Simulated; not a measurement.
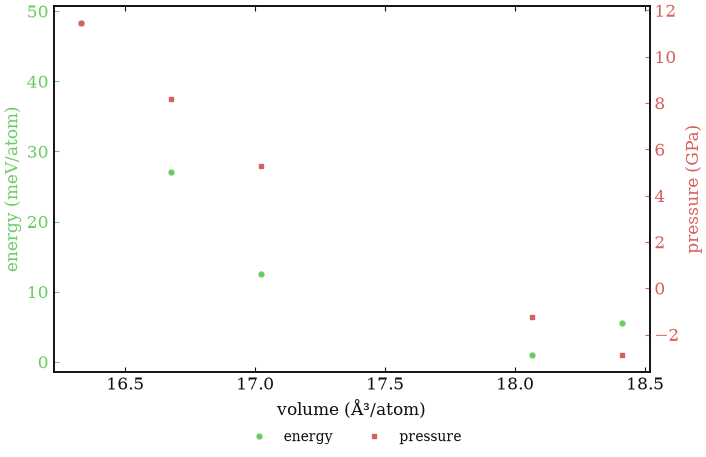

The plot gives the computed energy and pressure against volume for Ag₃Au, space group Pm-3m (No. 221).

Starting cell:
```yaml
crystal:
  lattice:
    - [4.11109, 0.00000, 0.00000]
    - [0.00000, 4.11109, 0.00000]
    - [0.00000, 0.00000, 4.11109]
  atoms:
    - { symbol: Au, position: [0.00000, 0.00000, 0.00000] }
    - { symbol: Ag, position: [0.50000, 0.50000, 0.00000] }
    - { symbol: Ag, position: [0.00000, 0.50000, 0.50000] }
    - { symbol: Ag, position: [0.50000, 0.00000, 0.50000] }
```

Computed with an electronic-structure code: plane-wave DFT, no spin polarisation; energies at scaled volumes of the given cell, shape and fractions fixed, counted from the fit's minimum, third-order Birch-Murnaghan fit. Level: PBE.

k mesh 7×7×7; occupations Fermi–Dirac; smearing width 0.05 eV; potentials built-in PAW; wave cutoff 420 eV; density cutoff 1680 eV.

The points at volume 17.37 Å³/atom and 17.72 Å³/atom are left out of the plot. What values does the calculation give there?

| volume (Å³/atom) | energy (meV/atom) | pressure (GPa) |
| --- | --- | --- |
| 17.37 | 3.89 | 2.80 |
| 17.72 | 0.21 | 0.63 |

Limits of the calculation: spin-orbit coupling left out, heavy elements.

Time and hardware: the PBE equation of state behind this (4 atoms in its input) took 9.7 s of wall time on 2 threads of AMD EPYC 7B13 (Zen 3). The host was shared, and the program was a development build.
